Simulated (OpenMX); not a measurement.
## LuAs: 7 runs along one coordinate

System: LuAs (Fm-3m, 2 atoms in the cell).
Method: Kohn-Sham DFT of a periodic cell, PBE, OpenMX 2013 PBE set, no spin polarisation (OpenMX 3.8.5).

The 7 runs differ only in the geometry, by an even scaling of the cell at fixed fractional positions. The structure derives from a Materials Project entry.

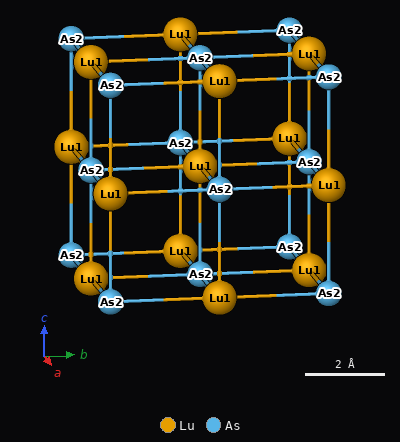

Figure 1. The structure of run 4 (ball-and-stick view of the cell 4 times as large as that of the calculation, set on its symmetry axes, seen slightly off an axis; atoms are numbered from 1 in the order of the input). An atom can appear more than once, as a periodic image.

### Input of run 4
```
System.CurrrentDirectory             ./
System.Name                          LuAs
DATA.PATH                            ./DFT_DATA13
level.of.stdout                      1
level.of.fileout                     0
Species.Number                       2
<Definition.of.Atomic.Species
  Lu  Lu8.0-s2p2d1f1         Lu_PBE13
  As  As7.0-s3p2d1           As_PBE13
Definition.of.Atomic.Species>

Atoms.Number                         2
Atoms.SpeciesAndCoordinates.Unit     FRAC
<Atoms.SpeciesAndCoordinates
    1  Lu    0.5000000000    0.5000000000    0.5000000000   5.500  5.500
    2  As    0.0000000000    0.0000000000    0.0000000000   7.500  7.500
Atoms.SpeciesAndCoordinates>

Atoms.UnitVectors.Unit               Ang
<Atoms.UnitVectors
     0.0000000000    2.8381907470    2.8381907470
     2.8381907470    0.0000000000    2.8381907470
     2.8381907470    2.8381907470    0.0000000000
Atoms.UnitVectors>

scf.XcType                           GGA-PBE
scf.SpinPolarization                 off
scf.ElectronicTemperature            580.226
scf.energycutoff                     500.0
scf.maxIter                          100
scf.EigenvalueSolver                 band
scf.Kgrid                            9 9 9
scf.Mixing.Type                      rmm-diisk
scf.Init.Mixing.Weight               0.05
scf.Min.Mixing.Weight                0.001
scf.Max.Mixing.Weight                0.3
scf.Mixing.History                   25
scf.Mixing.StartPulay                8
scf.criterion                        1.0e-8
MD.Type                              nomd
```

Command:
```bash
openmx LuAs.dat -nt 1 > LuAs.std
```

Run 2 has the same physical settings and fractional positions; its lattice vectors (Å) are:
```
   0.000000    2.799832    2.799832
   2.799832    0.000000    2.799832
   2.799832    2.799832    0.000000
```

### Results, with one run withheld

| run | volume per atom (Å³) | free energy per atom, from the lowest run given (meV) |
| --- | --- | --- |
| 1 | 21.491 | 83.99 |
| 2 | 21.948 | ? |
| 3 | 22.405 | 34.78 |
| 4 | 22.863 | 18.70 |
| 5 | 23.320 | 7.62 |
| 6 | 23.777 | 1.74 |
| 7 | 24.234 | 0.00 |

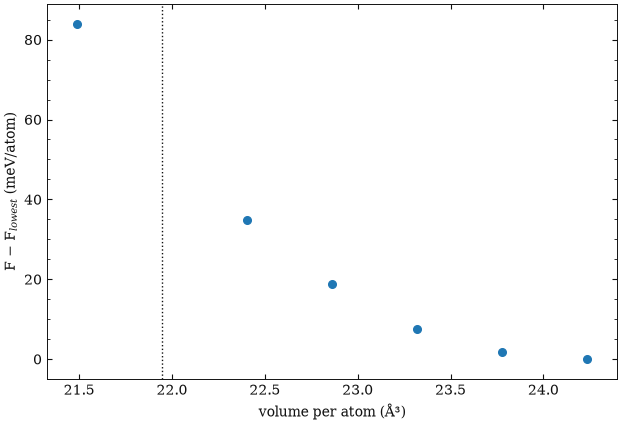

Figure 2. Free energy per atom of the runs given; the dotted line marks run 2.

What should run 2 give?

A cubic polynomial in V^(−2/3) (the Birch–Murnaghan form), fitted to the 6 runs given, misses them by at most 0.12 meV per atom. With x = V^(−2/3) − 0.12370 Å⁻², it reads F = 15.248 + 7362.9 x + 8.6837e+05 x² − 4.9187e+06 x³ (meV per atom). At run 2 it gives 56.41 meV per atom, and the run itself gives 56.08. The fit has its minimum at 24.176 Å³ per atom, where V d²F/dV² gives 78.3 GPa: the bulk modulus at this level, since symmetry fixes the shape and the positions.

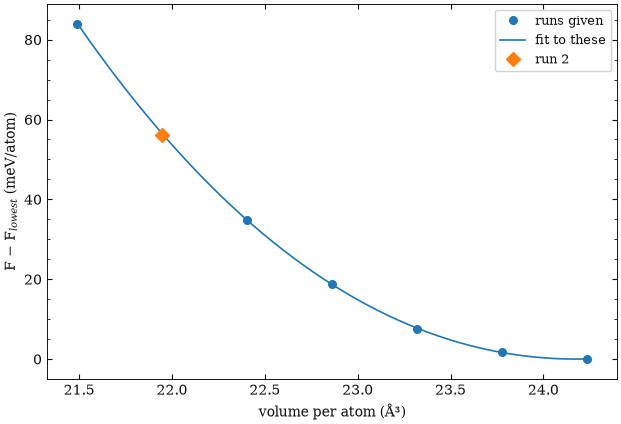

Figure 3. The fit and the withheld run.

### Some lines of the output (run 2)
```
[...]
  Cell_Volume =    296.225523429635 (Bohr^3)
        Total energy (Hartree) at MD = 1
   kloop=0
   kloop=1
   kloop=364
```

Notes: Points of doubt noted for this run: few d functions beyond semicore. With a small basis of atomic orbitals these values can differ much from converged plane-wave results.

Time and hardware: 7 timed runs behind this (PBE single point; inputs of 2 atoms) took 84 to 95 s of wall time each (median 88 s), on one thread of Arm Neoverse V1. The hosts were shared with other jobs.
